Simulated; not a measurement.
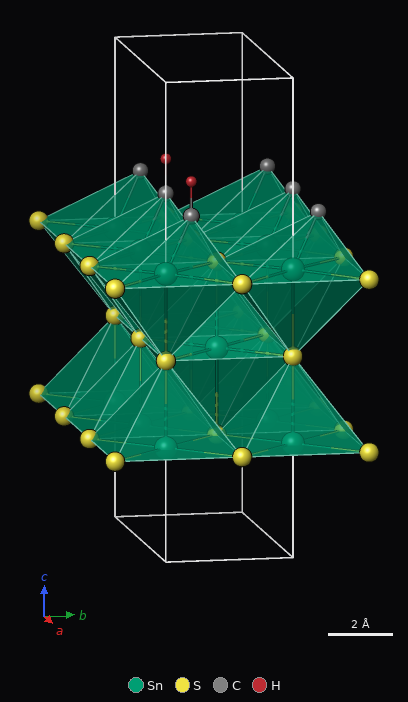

**Figure 1.** The structure as given in the input (polyhedral view of the 2 × 1 repeat of the cell, with the vacuum cut short, seen slightly off an axis; polyhedra are completed across the faces of the cell). An atom can appear more than once, as a periodic image.

Sn3HCS3: geometry relaxation (part 1 of 3)

System: Sn3HCS3 (slab, 8 atoms in the cell).
Method: DFT PBEsol, scalar-relativistic, plane waves, PAW, spin-polarised.

The structure derives from an entry of the Crystallography Open Database. The input holds or restrains some coordinates. It belongs to a series of runs on one base structure; here: CH put at a bridge S-Sn site.

**Output**
```
Engine: dft, x86_64-unknown-linux-gnu
Pseudopotentials: kind: paw
Pseudopotential: Sn, paw, valence charge 14, recommended cutoff 420 eV (normal), Sn.paw
Pseudopotential: S, paw, valence charge 6, recommended cutoff 420 eV (normal), S.paw
Pseudopotential: C, paw, valence charge 4, recommended cutoff 420 eV (normal), C.paw
Pseudopotential: H, paw, valence charge 1, recommended cutoff 420 eV (normal), H.paw
Functional definition: PBEsol
  exchange = pbesol_x
  correlation = pbesol_c
Crystal: 8 atoms, lattice volume = 425.585 Å³
Basis set: ecut = 420 eV, 8383 PW (Γ), exchange–correlation on 60×60×360 points (8 copies of the dense FFT grid, shifted against one another)
Bands: 41, of which v1, the nominal top of the filled ones, is band 33 counted from 1 (32 counted from 0)
Symmetry: 2 space group operations
k-points: 16 of 49 (time reversal used)
Non-local potential: Sn, projectors of the file, l = 0: 2, l = 1: 2, l = 2: 2, l = 3: 2
Non-local potential: S, projectors of the file, l = 0: 2, l = 1: 2, l = 2: 2
Non-local potential: C, projectors of the file, l = 0: 2, l = 1: 2, l = 2: 1
Non-local potential: H, projectors of the file, l = 0: 2, l = 1: 1
PAW form: soft (Blöchl's): semilocal exchange-correlation on the pseudo side does not see the compensation charge
PAW frozen core: Sn, regenerated for the run's functional, and the local potential with it (the file was generated under x = pbe(κ = 0.804, μ = 0.2195149727645171), c = pbe(β = 0.06672455060314922))
PAW frozen core: S, regenerated for the run's functional, and the local potential with it (the file was generated under x = pbe(κ = 0.804, μ = 0.2195149727645171), c = pbe(β = 0.06672455060314922))
PAW frozen core: C, regenerated for the run's functional, and the local potential with it (the file was generated under x = pbe(κ = 0.804, μ = 0.2195149727645171), c = pbe(β = 0.06672455060314922))
PAW one-centre angular grid: Sn, 590 points (default); XC on 64 Gauss nodes
PAW one-centre angular grid: S, 110 points (default); XC on 64 Gauss nodes
PAW one-centre angular grid: C, 110 points (default); XC on 64 Gauss nodes
PAW one-centre angular grid: H, 110 points (default); XC on 64 Gauss nodes
Initial density: superposition of atomic densities (neutral atoms: chi_scale 0, normalization atom)
Starting moments: Σ|m| = 1 μB on 1 of 8 sites
Initial wavefunctions: pseudopotential atomic-orbital guess
Functional: x = pbesol(κ = 0.804, μ = 0.12345679012345678), c = pbesol(β = 0.046)
SCF iter   1: F=—  HF=-20766.331204 eV  |F-HF|=—  |Δ(HF+E_count)|=         —  Δρ=2.53e-2 (↑1.57e-2 ↓2.53e-2)  dr2=2.18e1  dr2_m=1.44e-1  M=0.173 μB ∫|m|=0.427 μB  β_m=0.30  ethr=3.10e-3  p=0.000 e·Å  D=8.60e-8 V/Å  ΔV_dip=-0.00 eV  dr2_dipole=3.91e0  V_vac-E_F(+/−)=6.01/6.01 eV  ⟨swp⟩=9.2  Hψ=6403  notcnv=0  defer=4
efield: sawtooth ramp at fractional position 0.9688 (placed from the atoms, in the widest stretch of the axis that holds none; the zero of the levels goes with the place), width 0.0400; the density the first Hamiltonian is built on has a dipole p = 0.000 e·Å; the dipole correction subtracts the counter field D = 8.60e-8 V/Å, which shifts the + side's vacuum level by -0.00 eV against the − side's; the planar-averaged density in the ramp window peaks in size at 4.5e-7 e/Å³
preconditioner: auto → LDOS  [metal: Δε(μ)=0.043 eV  Ē_g=15.471 eV  σ=0.050 eV  W_gap=0.46  n_scr=60 (ndim 8)  ℏωp=14.5 eV  f_vac=0.576  D(μ)=2.81/eV (n_scr^D=8)]
spin=Collinear: LDOS preconditioning applied to the charge; magnetization (m = ρ↑ − ρ↓) channel mixes plain (no charge-response kernel on spin).
SCF iter   2: F=—  HF=-20764.811672 eV  |F-HF|=—  |Δ(HF+E_count)|=    1.52e0  Δρ=1.58e-2 (↑1.08e-2 ↓1.58e-2)  dr2=8.90e0  dr2_m=5.04e-2  M=0.361 μB ∫|m|=0.453 μB  β_m=0.30  ethr=3.10e-3  p=-0.010 e·Å  D=-4.43e-3 V/Å  ΔV_dip=0.11 eV  dr2_dipole=1.58e0  V_vac-E_F(+/−)=5.52/5.40 eV  ⟨swp⟩=2.0  Hψ=1953  notcnv=0  defer=103  κ⁻¹=1.0e0(r=1)
preconditioner: auto → Resta (q_TF=auto, 1.995 Å⁻¹)  ε∞=1.9  [insulator: Δε(μ)=0.048 eV  Ē_g=15.504 eV  σ=0.050 eV  W_gap=0.50  n_scr=60 (ndim 8)  ℏωp=14.5 eV  f_vac=0.581  D(μ)=2.72/eV (n_scr^D=8)  ε∞_Penn≈1.9  vacuum switching on, ρ_ref=1.7e-2 e/Å³]
spin=Collinear: Resta preconditioning applied to the charge; magnetization (m = ρ↑ − ρ↓) channel mixes plain (no charge-response kernel on spin).
SCF iter   3: F=—  HF=-20763.876613 eV  |F-HF|=—  |Δ(HF+E_count)|=   9.35e-1  Δρ=7.93e-3 (↑4.39e-3 ↓7.93e-3)  dr2=9.39e-1  dr2_m=5.64e-2  M=0.829 μB ∫|m|=0.866 μB  β_m=1.00  ethr=3.10e-3  p=-0.040 e·Å  D=-1.71e-2 V/Å  ΔV_dip=0.44 eV  dr2_dipole=2.20e-1  V_vac-E_F(+/−)=4.42/3.97 eV  ⟨swp⟩=3.4  Hψ=2072  notcnv=0  defer=103  κ⁻¹=3.5e-3(r=2)
SCF iter   4: F=—  HF=-20763.910018 eV  |F-HF|=—  |Δ(HF+E_count)|=   3.34e-2  Δρ=4.30e-3 (↑3.16e-3 ↓4.30e-3)  dr2=1.80e-1  dr2_m=6.33e-3  M=0.945 μB ∫|m|=0.973 μB  β_m=1.00  ethr=1.44e-3  p=-0.006 e·Å  D=-2.70e-3 V/Å  ΔV_dip=0.07 eV  dr2_dipole=1.08e-2  V_vac-E_F(+/−)=4.32/4.25 eV  ⟨swp⟩=2.0  Hψ=2014  notcnv=0  defer=106  κ⁻¹=2.3e-3(r=3)
SCF iter   5: F=—  HF=-20763.894852 eV  |F-HF|=—  |Δ(HF+E_count)|=   1.52e-2  Δρ=1.78e-3 (↑1.56e-3 ↓1.78e-3)  dr2=4.29e-2  dr2_m=7.91e-4  M=0.972 μB ∫|m|=1.004 μB  β_m=1.00  ethr=2.77e-4  p=0.010 e·Å  D=4.31e-3 V/Å  ΔV_dip=-0.11 eV  dr2_dipole=5.59e-3  V_vac-E_F(+/−)=4.01/4.12 eV  ⟨swp⟩=2.2  Hψ=1742  notcnv=0  defer=106  κ⁻¹=1.8e-3(r=4)
SCF iter   6: F=—  HF=-20763.894843 eV  |F-HF|=—  |Δ(HF+E_count)|=   8.58e-6  Δρ=9.54e-4 (↑9.38e-4 ↓9.54e-4)  dr2=1.65e-2  dr2_m=9.26e-5  M=0.982 μB ∫|m|=1.017 μB  β_m=1.20  ethr=6.60e-5  p=0.029 e·Å  D=1.23e-2 V/Å  ΔV_dip=-0.32 eV  dr2_dipole=3.45e-3  V_vac-E_F(+/−)=3.91/4.22 eV  ⟨swp⟩=2.0  Hψ=1619  notcnv=0  defer=106
Mixer restart at iter 6: flushing history
spin-set hold released at iteration 6 (site moments contracting): the magnetisation degrees of freedom join the quasi-Newton model from the next iteration; the mixer history was flushed
SCF iter   7: F=—  HF=-20763.899723 eV  |F-HF|=—  |Δ(HF+E_count)|=   4.88e-3  Δρ=8.28e-4 (↑6.55e-4 ↓8.28e-4)  dr2=5.96e-2  dr2_m=8.31e-5  M=0.979 μB ∫|m|=1.019 μB  β_m=1.20  ethr=2.55e-5  p=0.008 e·Å  D=3.34e-3 V/Å  ΔV_dip=-0.09 eV  dr2_dipole=2.56e-2  V_vac-E_F(+/−)=3.99/4.07 eV  ⟨swp⟩=1.9  Hψ=1599  notcnv=0  defer=106  κ⁻¹=1.0e0(r=1)
density mixer auto → broyden: no gap read (density of states about μ 0.45 of a free-electron gas's, 60 screened modes)
SCF iter   8: F=—  HF=-20763.896204 eV  |F-HF|=—  |Δ(HF+E_count)|=   3.52e-3  Δρ=5.78e-4 (↑5.50e-4 ↓5.78e-4)  dr2=3.26e-3  dr2_m=9.69e-6  M=0.984 μB ∫|m|=1.022 μB  β_m=1.20  ethr=2.55e-5  p=0.024 e·Å  D=1.04e-2 V/Å  ΔV_dip=-0.27 eV  dr2_dipole=1.08e-7  V_vac-E_F(+/−)=3.91/4.18 eV  ⟨swp⟩=1.5  Hψ=1507  notcnv=0  defer=106  κ⁻¹=2.3e-3(r=2)
SCF iter   9: F=—  HF=-20763.897878 eV  |F-HF|=—  |Δ(HF+E_count)|=   1.67e-3  Δρ=1.06e-4 (↑9.67e-5 ↓1.06e-4)  dr2=2.98e-4  dr2_m=4.78e-6  M=0.986 μB ∫|m|=1.026 μB  β_m=1.20  ethr=5.02e-6  p=0.027 e·Å  D=1.15e-2 V/Å  ΔV_dip=-0.30 eV  dr2_dipole=5.17e-5  V_vac-E_F(+/−)=3.87/4.16 eV  ⟨swp⟩=2.0  Hψ=1805  notcnv=0  defer=106  κ⁻¹=1.6e-4(r=3)
SCF iter  10: F=—  HF=-20763.898000 eV  |F-HF|=—  |Δ(HF+E_count)|=   1.22e-4  Δρ=4.49e-5 (↑4.49e-5 ↓4.33e-5)  dr2=4.08e-5  dr2_m=4.13e-7  M=0.985 μB ∫|m|=1.025 μB  β_m=1.20  ethr=4.58e-7  p=0.026 e·Å  D=1.12e-2 V/Å  ΔV_dip=-0.29 eV  dr2_dipole=9.77e-6  V_vac-E_F(+/−)=3.86/4.15 eV  ⟨swp⟩=2.0  Hψ=1746  notcnv=0  defer=106  κ⁻¹=8.1e-5(r=4)
SCF iter  11: F=-20763.898008 eV  HF=-20763.898006 eV  |F-HF|=2.64e-6  |Δ(HF+E_count)|=   5.74e-6  Δρ=2.76e-5 (↑2.76e-5 ↓2.59e-5)  dr2=7.87e-6  dr2_m=5.78e-8  M=0.985 μB ∫|m|=1.025 μB  ethr=3.46e-8  p=0.027 e·Å  D=1.13e-2 V/Å  ΔV_dip=-0.29 eV  dr2_dipole=3.67e-7  V_vac-E_F(+/−)=3.86/4.15 eV  ⟨swp⟩=22.0  Hψ=12769  notcnv=0
SCF 1 converged in 11 iterations: F = -20763.898008 eV  dr2 = 7.87e-6
  greatest PAW one-centre occupation: 0.993 electrons in one spin orbital (limit 2), on the Sn atom at site 4 (counted from 0), in its partial waves of l = 2
relax step   1: F+E_penalty+E_count = -20763.89800843 eV  Δ(F+E_penalty+E_count) = +0.000e0 eV  max|allowed force component| = 2.165e0 eV/Å  Δτ_max = 0.0000 Å  (11 SCF iters, dr2 threshold 2.25e-5 eV, accepted)
Initial density: handed on by an earlier stage of this run
Starting moments: Σ|m| = 1 μB on 1 of 8 sites; this step starts from the density that it was given
Initial wavefunctions: those handed on with the density
iter 1 solved again at ethr=2.36e-4 eV; its pass at ethr=3.10e-3 eV (dr2=1.53e-1 eV) is discarded
SCF iter   1: F=—  HF=-20764.794085 eV  |F-HF|=—  |Δ(HF+E_count)|=         —  Δρ=3.91e-3 (↑3.91e-3 ↓3.64e-3)  dr2=1.53e-1  dr2_m=6.74e-3  M=0.988 μB ∫|m|=1.030 μB  β_m=1.20  ethr=2.36e-4  p=0.027 e·Å  D=1.13e-2 V/Å  ΔV_dip=-0.29 eV  dr2_dipole=1.60e-2  V_vac-E_F(+/−)=3.93/4.22 eV  ⟨swp⟩=1.9  Hψ=5754  notcnv=0  defer=87
efield: sawtooth ramp at fractional position 0.9688 (handed on by an earlier solve), width 0.0400; the density the first Hamiltonian is built on has a dipole p = 0.027 e·Å; the dipole correction subtracts the counter field D = 1.13e-2 V/Å, which shifts the + side's vacuum level by -0.29 eV against the − side's; the planar-averaged density in the ramp window peaks in size at 7.0e-7 e/Å³
preconditioner: auto → Resta (q_TF=auto, 1.995 Å⁻¹)  ε∞=1.8  [insulator: Δε(μ)=0.105 eV  Ē_g=15.786 eV  σ=0.050 eV  W_gap=0.86  n_scr=60 (ndim 8)  ℏωp=14.5 eV  f_vac=0.592  D(μ)=0.66/eV (n_scr^D=4)  ε∞_Penn≈1.8  vacuum switching on, ρ_ref=1.8e-2 e/Å³]
spin=Collinear: Resta preconditioning applied to the charge; magnetization (m = ρ↑ − ρ↓) channel mixes plain (no charge-response kernel on spin).
SCF iter   2: F=—  HF=-20764.804199 eV  |F-HF|=—  |Δ(HF+E_count)|=   1.01e-2  Δρ=2.83e-3 (↑2.47e-3 ↓2.83e-3)  dr2=4.25e-1  dr2_m=1.99e-3  M=0.861 μB ∫|m|=0.911 μB  β_m=1.20  ethr=2.35e-4  p=0.073 e·Å  D=3.09e-2 V/Å  ΔV_dip=-0.80 eV  dr2_dipole=1.64e-1  V_vac-E_F(+/−)=3.67/4.46 eV  ⟨swp⟩=2.7  Hψ=1746  notcnv=0  defer=86  κ⁻¹=1.0e0(r=1)
density mixer auto → broyden: gapped, with many states about μ (density of states about μ 0.37 of a free-electron gas's, 60 screened modes)
SCF iter   3: F=—  HF=-20764.786770 eV  |F-HF|=—  |Δ(HF+E_count)|=   1.74e-2  Δρ=2.24e-3 (↑2.18e-3 ↓2.24e-3)  dr2=5.77e-2  dr2_m=1.08e-4  M=0.986 μB ∫|m|=1.021 μB  β_m=1.20  ethr=2.35e-4  p=0.031 e·Å  D=1.32e-2 V/Å  ΔV_dip=-0.34 eV  dr2_dipole=7.63e-3  V_vac-E_F(+/−)=3.89/4.23 eV  ⟨swp⟩=2.5  Hψ=1736  notcnv=0  defer=86  κ⁻¹=7.9e-3(r=2)
SCF iter   4: F=—  HF=-20764.781255 eV  |F-HF|=—  |Δ(HF+E_count)|=   5.52e-3  Δρ=7.65e-4 (↑7.57e-4 ↓7.65e-4)  dr2=5.26e-3  dr2_m=1.17e-4  M=0.981 μB ∫|m|=1.013 μB  β_m=1.20  ethr=8.87e-5  p=0.040 e·Å  D=1.69e-2 V/Å  ΔV_dip=-0.44 eV  dr2_dipole=3.18e-4  V_vac-E_F(+/−)=3.81/4.25 eV  ⟨swp⟩=2.0  Hψ=1634  notcnv=0  defer=86  κ⁻¹=2.0e-3(r=3)
SCF iter   5: F=—  HF=-20764.781679 eV  |F-HF|=—  |Δ(HF+E_count)|=   4.24e-4  Δρ=2.54e-4 (↑2.47e-4 ↓2.54e-4)  dr2=6.11e-4  dr2_m=9.08e-6  M=0.978 μB ∫|m|=1.013 μB  β_m=1.20  ethr=8.09e-6  p=0.042 e·Å  D=1.77e-2 V/Å  ΔV_dip=-0.46 eV  dr2_dipole=3.62e-8  V_vac-E_F(+/−)=3.78/4.24 eV  ⟨swp⟩=2.0  Hψ=1603  notcnv=0  defer=87  κ⁻¹=7.2e-4(r=4)
SCF iter   6: F=—  HF=-20764.781825 eV  |F-HF|=—  |Δ(HF+E_count)|=   1.47e-4  Δρ=1.13e-4 (↑1.11e-4 ↓1.13e-4)  dr2=1.58e-4  dr2_m=1.42e-7  M=0.978 μB ∫|m|=1.013 μB  β_m=1.20  ethr=9.40e-7  p=0.041 e·Å  D=1.76e-2 V/Å  ΔV_dip=-0.45 eV  dr2_dipole=7.34e-6  V_vac-E_F(+/−)=3.78/4.24 eV  ⟨swp⟩=2.0  Hψ=1640  notcnv=0  defer=87  κ⁻¹=1.2e-4(r=5)
SCF iter   7: F=-20764.781877 eV  HF=-20764.781864 eV  |F-HF|=1.26e-5  |Δ(HF+E_count)|=   3.89e-5  Δρ=5.25e-5 (↑5.25e-5 ↓5.20e-5)  dr2=3.55e-5  dr2_m=2.52e-7  M=0.979 μB ∫|m|=1.014 μB  ethr=1.54e-7  p=0.041 e·Å  D=1.73e-2 V/Å  ΔV_dip=-0.45 eV  dr2_dipole=1.60e-10  V_vac-E_F(+/−)=3.79/4.23 eV  ⟨swp⟩=18.0  Hψ=12891  notcnv=0
SCF 2 converged in 7 iterations: F = -20764.781877 eV  dr2 = 3.55e-5
relax step   2: F+E_penalty+E_count = -20764.78187704 eV  Δ(F+E_penalty+E_count) = -8.839e-1 eV  max|allowed force component| = 2.137e0 eV/Å  Δτ_max = 0.1942 Å  (7 SCF iters, dr2 threshold 1.00e-4 eV, accepted)
[... from here on the SCF iterations and repeated set-up lines of each step are left out, up to the last step ...]
SCF 3 converged in 13 iterations: F = -20765.386249 eV  dr2 = 5.60e-6
relax step   3: F+E_penalty+E_count = -20765.38624887 eV  Δ(F+E_penalty+E_count) = -6.044e-1 eV  max|allowed force component| = 1.106e0 eV/Å  Δτ_max = 0.1941 Å  (13 SCF iters, dr2 threshold 1.00e-4 eV, accepted)
SCF 4 converged in 13 iterations: F = -20765.433731 eV  dr2 = 8.40e-9
relax step   4: F+E_penalty+E_count = -20765.43373107 eV  Δ(F+E_penalty+E_count) = -4.748e-2 eV  max|allowed force component| = 2.112e0 eV/Å  Δτ_max = 0.1939 Å  (13 SCF iters, dr2 threshold 1.00e-4 eV, accepted)
SCF 5 converged in 11 iterations: F = -20765.561890 eV  dr2 = 7.92e-7
relax step   5: F+E_penalty+E_count = -20765.56189037 eV  Δ(F+E_penalty+E_count) = -1.282e-1 eV  max|allowed force component| = 3.053e-1 eV/Å  Δτ_max = 0.1925 Å  (11 SCF iters, dr2 threshold 1.00e-4 eV, accepted)
SCF 6 converged in 11 iterations: F = -20765.578503 eV  dr2 = 7.63e-9
relax step   6: F+E_penalty+E_count = -20765.57850329 eV  Δ(F+E_penalty+E_count) = -1.661e-2 eV  max|allowed force component| = 1.236e-1 eV/Å  Δτ_max = 0.1383 Å  (11 SCF iters, dr2 threshold 5.83e-6 eV, accepted)
SCF 7 converged in 12 iterations: F = -20765.597466 eV  dr2 = 3.86e-9
relax step   7: F+E_penalty+E_count = -20765.59746602 eV  Δ(F+E_penalty+E_count) = -1.896e-2 eV  max|allowed force component| = 4.524e-2 eV/Å  Δτ_max = 0.1950 Å  (12 SCF iters, dr2 threshold 9.56e-7 eV, accepted)
SCF 8 converged in 13 iterations: F = -20765.614828 eV  dr2 = 3.15e-10
relax step   8: F+E_penalty+E_count = -20765.61482761 eV  Δ(F+E_penalty+E_count) = -1.736e-2 eV  max|allowed force component| = 3.277e-2 eV/Å  Δτ_max = 0.1950 Å  (13 SCF iters, accepted)
SCF 9 converged in 12 iterations: F = -20765.633093 eV  dr2 = 2.18e-9
relax step   9: F+E_penalty+E_count = -20765.63309294 eV  Δ(F+E_penalty+E_count) = -1.827e-2 eV  max|allowed force component| = 4.897e-2 eV/Å  Δτ_max = 0.1975 Å  (12 SCF iters, accepted)
SCF 10 converged in 11 iterations: F = -20765.647525 eV  dr2 = 8.35e-9
relax step  10: F+E_penalty+E_count = -20765.64752513 eV  Δ(F+E_penalty+E_count) = -1.443e-2 eV  max|allowed force component| = 2.564e-2 eV/Å  Δτ_max = 0.1908 Å  (11 SCF iters, dr2 threshold 1.26e-6 eV, accepted)
SCF 11 converged in 3 iterations: F = -20765.647525 eV  dr2 = 9.80e-9
relax step  11: F+E_penalty+E_count = -20765.64752512 eV  Δ(F+E_penalty+E_count) = +7.825e-9 eV  max|allowed force component| = 2.567e-2 eV/Å  Δτ_max = 0.0000 Å  (3 SCF iters, accepted)
SCF 12 converged in 13 iterations: F = -20765.654287 eV  dr2 = 3.60e-10
```

Timing: the PBEsol relaxation behind this (8 atoms in its input) took 11 min (wall time) on 2 threads of Intel Xeon Platinum 8375C (Ice Lake), with a peak memory of 0.96 GiB. Command: `dft run input.yaml --threads 2 --pin off --max-ram 5120MiB --backend cpu --events-out ev --progress --plain --runs-dir out`. The host was shared, so the time is rough. The program was a development build.
